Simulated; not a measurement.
System: Hf, space group P6_3/mmc (No. 194).

The given structure:
```
Hf
1.0
     3.15867    0.00000    0.00000
    -1.57934    2.73549    0.00000
     0.00000    0.00000    5.00008
Hf
2
Direct
  0.33333 0.66667 0.25000
  0.66667 0.33333 0.75000
```

Calculation: third-order Birch-Murnaghan fit to density functional energies at scaled volumes of the given relaxed cell, shape and atoms relaxed at each volume (as far as symmetry leaves them free); energies count from the fitted minimum; plane waves with PAW datasets, Γ-centred k mesh. Level: PBEsol, no spin polarisation.

- wave cutoff: 420 eV
- k mesh: 18×18×8
- occupations: Gaussian
- smearing width: 0.1 eV

Describe the result: the energy above the minimum and pressure against volume. The volume takes the values 19.009, 19.657, 20.306, 20.954, 21.602, 22.250, 22.898, 23.762 Å³/atom.

A third-order Birch–Murnaghan fit gives V0 = 21.60 Å³/atom, B0 = 114 GPa and B′ = 3.4. The energy above the minimum is 132.9 meV/atom at volume 19.009 Å³/atom and 66.5 meV/atom at 23.762 Å³/atom; the lowest computed point is at volume 21.602 Å³/atom (0.0 meV/atom), in a single well. The pressure falls from 17.99 GPa at volume 19.009 Å³/atom to −9.17 GPa at 23.762 Å³/atom, and changes sign near 21.60 Å³/atom. The solid is metallic at every point.

```json
{"volume (Å³/atom)": "19.009", "energy above the minimum (meV/atom)": "132.9", "pressure (GPa)": "17.99"}
{"volume (Å³/atom)": "19.657", "energy above the minimum (meV/atom)": "71.2", "pressure (GPa)": "12.57"}
{"volume (Å³/atom)": "20.306", "energy above the minimum (meV/atom)": "30.2", "pressure (GPa)": "7.80"}
{"volume (Å³/atom)": "20.954", "energy above the minimum (meV/atom)": "7.2", "pressure (GPa)": "3.65"}
{"volume (Å³/atom)": "21.602", "energy above the minimum (meV/atom)": "0.0", "pressure (GPa)": "0.01"}
{"volume (Å³/atom)": "22.250", "energy above the minimum (meV/atom)": "6.6", "pressure (GPa)": "-3.19"}
{"volume (Å³/atom)": "22.898", "energy above the minimum (meV/atom)": "25.3", "pressure (GPa)": "-5.97"}
{"volume (Å³/atom)": "23.762", "energy above the minimum (meV/atom)": "66.5", "pressure (GPa)": "-9.17"}
```

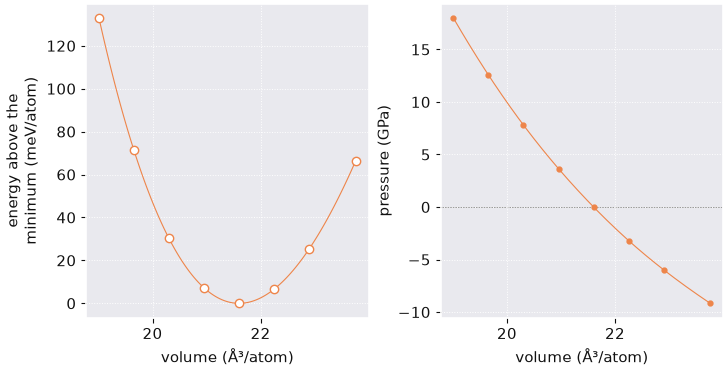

Wall-clock times with 2 atoms in the input, where recorded: PBEsol fixed-volume relaxation (7 runs), 28 to 48 s each on one thread of AMD EPYC 7R43 (Zen 3); PBEsol cell relaxation, 33 s on one thread of Intel Xeon 6975P-C (Granite Rapids). Launch command of the longest: `dft run input.yaml --threads 1 --pin off --max-ram 2560MiB --backend cpu --events-out ev --progress --plain --runs-dir out`. Each time covers all that its run computed. The hosts were shared, and the program was a development build.
